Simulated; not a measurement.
# Single-point calculation of WTe2

System: WTe2 (Pmn2₁, 12 atoms in the cell).
Method: DFT, PBE, plane waves, PAW.

The structure derives from an entry of the Crystallography Open Database. The run did not end well.

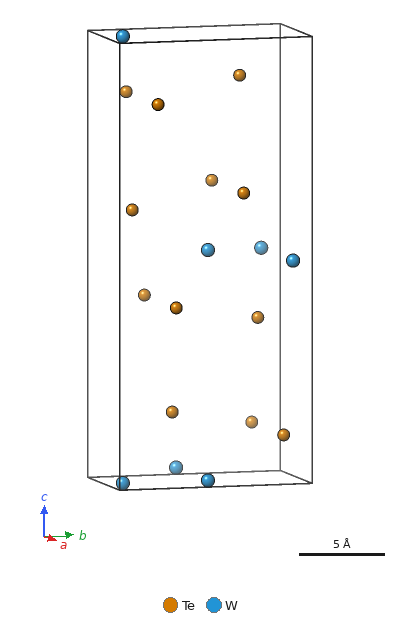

Fig. 1: The structure (ball-and-stick view of the cell of the calculation, seen slightly off an axis).

## Input file
```yaml
crystal:
  lattice:
    - [6.60648245, 0.0, 0.0]
    - [0.0, 11.87125936, 0.0]
    - [0.0, 0.0, 26.58844623]
  atoms:
    - { symbol: Te, position: [0.5, 0.7059, 0.9035] }
    - { symbol: Te, position: [0.0, 0.2941, 0.4035] }
    - { symbol: Te, position: [0.0, 0.6441, 0.6551] }
    - { symbol: Te, position: [0.5, 0.3559, 0.1551] }
    - { symbol: Te, position: [0.5, 0.1483, 0.6107] }
    - { symbol: Te, position: [0.0, 0.8517, 0.1107] }
    - { symbol: Te, position: [0.0, 0.1998, 0.86] }
    - { symbol: Te, position: [0.5, 0.8002, 0.36] }
    - { symbol: W, position: [0.0, 0.4586, 0.0149] }
    - { symbol: W, position: [0.5, 0.5414, 0.5149] }
    - { symbol: W, position: [0.5, 0.0995, 0.0] }
    - { symbol: W, position: [0.0, 0.9005, 0.5] }
kpoints:
  mp_grid: { grid: [12, 7, 3] }
scf:
  occupations: { method: fermi_dirac, width: 0.05 }
  max_iter: 80
hamiltonian:
  xc: pbe
  pseudopotentials: { kind: paw, frozen_core: stored }
output:
  forces: true
  stress: true
  populations: true
  efg: {}
```

Launch command:
```bash
dft run input.yaml --threads 4 --pin off --max-ram 8192MiB --backend cpu --events-out ev --progress --plain --runs-dir out
```

## The program's output
```
Te, W: output.efg is read without spin–orbit coupling, which moves field gradients at and beside such atoms by some per cent and up to a factor of two; PAW files take it under magnetization.noncollinear and magnetization.spin_orbit
Engine: dft, x86_64-unknown-linux-gnu
Pseudopotentials: kind: paw
Pseudopotential: Te, paw, valence charge 16, recommended cutoff 420 eV (normal), Te.paw
Pseudopotential: W, paw, valence charge 14, recommended cutoff 420 eV (normal), W.paw
Functional definition: PBE
  parameter kappa = 0.804
  parameter beta = 0.06672455060314922
  exchange = pbe_x(kappa = kappa, mu = beta*pi^2/3)
  correlation = pbe_c(beta = beta)
Crystal: 12 atoms, lattice volume = 2085.259 Å³
Basis set: ecut = 420 eV, 40749 PW (Γ), exchange–correlation on 90×160×360 points (8 copies of the dense FFT grid, shifted against one another)
Bands: 111, of which v1, the nominal top of the filled ones, is band 92 counted from 1 (91 counted from 0)
Symmetry: 4 space group operations
Space group: Pmn21 (ITA 31), of the structure as read, at distance tolerance 1.3e-4 Å
k-points: 56 of 252 (time reversal used)
Non-local potential: Te, projectors of the file, l = 0: 2, l = 1: 2, l = 2: 2, l = 3: 2
Non-local potential: W, projectors of the file, l = 0: 3, l = 1: 2, l = 2: 2, l = 3: 1
PAW form: soft (Blöchl's): semilocal exchange-correlation on the pseudo side does not see the compensation charge
PAW one-centre angular grid: Te, 590 points (default); XC on 64 Gauss nodes
PAW one-centre angular grid: W, 590 points (default); XC on 64 Gauss nodes
Initial density: superposition of atomic densities (neutral atoms: chi_scale 0, normalization atom), corrected by the library's trained network
Initial wavefunctions: pseudopotential atomic-orbital guess
Functional: x = pbe(κ = 0.804, μ = 0.2195149727645171), c = pbe(β = 0.06672455060314922)
SCF iter   1: F=—  HF=-97318.834034 eV  |F-HF|=—  |Δ(HF+E_count)|=         —  Δρ=4.49e-2  dr2=2.45e2  ethr=1.77e-3  ⟨swp⟩=6.2  Hψ=42350  notcnv=0  defer=591
automatic band count: the SCF goes on with 130 bands, as 111 were too few: the levels above may hold too much charge
preconditioner: auto → LDOS  [insulator: Δε(μ)=0.231 eV  Ē_g=4.626 eV  σ=0.050 eV  W_gap=0.82  n_scr=198 (ndim 8)  ℏωp=6.9 eV  f_vac=0.535  D(μ)=31.48/eV (n_scr^D=160)  ε∞_Penn≈3.2  β→1.0]
SCF iter   2: F=—  HF=-97447.047489 eV  |F-HF|=—  |Δ(HF+E_count)|=    1.28e2  Δρ=9.81e-2  dr2=1.18e3  ethr=1.77e-3  ⟨swp⟩=7.5  Hψ=20722  notcnv=0  defer=564  recentre
```

## Outcome

```tsv
quantity	value
outcome	stopped at the time limit
space group (tolerance 0.01 Å)	Pmn2₁ (31)
hardware	4 threads of Intel Xeon @ 2.50GHz (Skylake/Cascade Lake), 32 GiB of memory available, shared host
wall time	4.7 min (CPU time 17 min)
peak memory	7.1 GiB
```

## What went wrong

This input holds a deliberate fault: a lattice typed in bohr (`crystal.lattice`). Numbers in bohr are read as ångström, so the cell is 1.89 times too large and the atoms hardly bond. The run was cut off by its time limit, so the output is incomplete. Notes on the run: the field gradients leave out spin–orbit coupling.
